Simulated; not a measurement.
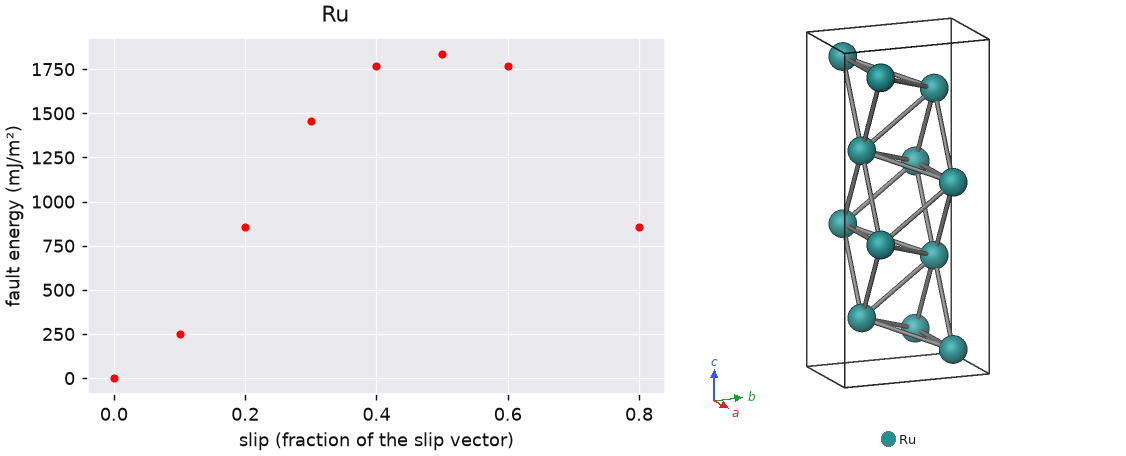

The figure shows the fault energy against slip for Ru, space group P6_3/mmc (No. 194). The cell is drawn beside the plot.

Starting cell:
```xyz
8
Lattice="1.3600 -2.3556 0.0000 0.0000 0.0000 -4.2968 8.1601 4.7112 0.0000" Properties=species:S:1:pos:R:3 pbc="T T T"
Ru    7.4801    2.7482   -3.2226
Ru    0.6800    0.3926   -3.2226
Ru    3.4000    0.3926   -3.2226
Ru    4.7600    2.7482   -3.2226
Ru    7.4801    4.3186   -1.0742
Ru    2.0400   -0.3926   -1.0742
Ru    3.4000    1.9630   -1.0742
Ru    6.1201    1.9630   -1.0742
```

Calculation: rigid slide of a crystal across a plane by tilting cell vector c, one fault a cell, unrelaxed, by plane-wave density functional theory with PAW datasets, free energies less that of the undisturbed cell; scalar-relativistic. Level: PBE, no spin polarisation.

```
          setting                                       value
      wave cutoff                                      420 eV
           k mesh                                     21×14×7
      occupations                                    Gaussian
   smearing width                                     0.15 eV
          k shift                      (0, 0, 0) (mesh steps)
            start                                     relaxed
height of the cut               0 (fraction of cell vector c)
      slip vector  (1, 0) (multiples of cell vectors a and b)
```

The points at slip 0.6 and 0.8 follow from computed ones by symmetry.

> How high is the barrier to slip, and is there a metastable fault?

The highest fault energy among the points, a lower bound to the barrier to rigid slip along this vector, is 1840 mJ/m² at slip 0.5; no local minimum, hence no metastable fault, shows among the points.

Cost: 6 of the runs behind this (PBE single point; inputs of 8 atoms) took 50 to 66 s of wall time each (median 65 s), on 2 threads of Intel Xeon Platinum 8488C (Sapphire Rapids). Launch command: `dft run input.yaml --threads 2 --pin off --max-ram 5120MiB --backend cpu --events-out ev --progress --plain --runs-dir out`. The hosts were shared, and the program was a development build.
